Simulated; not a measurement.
Consider BaNi₂P₄.

Space group I4/mmm; computed without spin polarisation. The cell comes from a database of computed structures, not from a measurement.

```xyz
14
Lattice="6.5314 0.0000 0.0000 0.0000 6.5314 0.0000 0.0000 0.0000 5.7649" Properties=species:S:1:pos:R:3 pbc="T T T"
Ba    0.0000    0.0000    0.0000
Ba    3.2657    3.2657    2.8824
Ni    3.2657    0.0000    1.4412
Ni    0.0000    3.2657    4.3236
Ni    0.0000    3.2657    1.4412
Ni    3.2657    0.0000    4.3236
P     0.0000    1.5861    2.8824
P     3.2657    4.8518    0.0000
P     1.5861    0.0000    2.8824
P     4.8518    3.2657    0.0000
P     1.6795    3.2657    0.0000
P     4.9452    0.0000    2.8824
P     3.2657    1.6795    0.0000
P     0.0000    4.9452    2.8824
```

Computed with an electronic-structure code, DFT PBE, scalar-relativistic, plane waves, PAW.

### Which states lie at the band edges, or at the Fermi level if it is a metal?

The calculation finds no gap at the Fermi level. The states at the Fermi level: P 3p (50 %) and Ni 3d (45 %) by Löwdin projection on a minimal orbital set; in space Ni about 50 %, P about 45 % and Ba little.

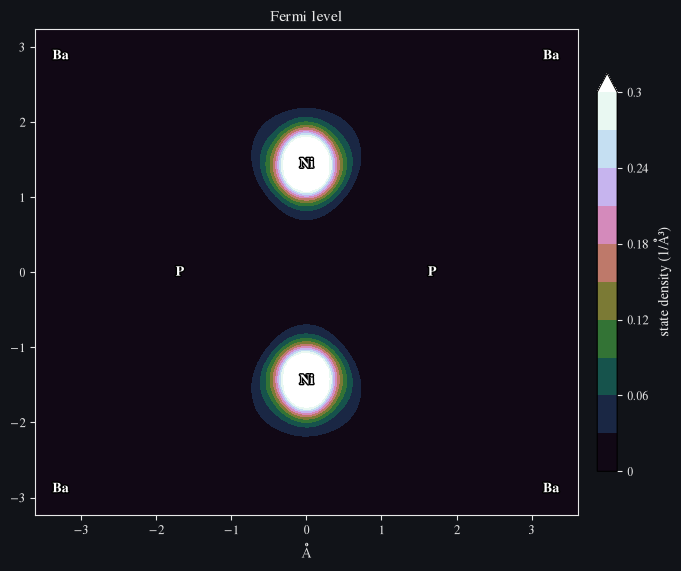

Computed densities of these states (window −0.25 to +0.25 eV about the Fermi level) on the (010) plane of the conventional cell.

In a PAW calculation such maps are meaningful between the atoms, not at the nuclei.

Cost of the run: 21 s on 2 threads of Intel(R) Xeon(R) Processor @ 2.50GHz (Skylake/Cascade Lake) (shared host), peak memory 0.58 GiB.
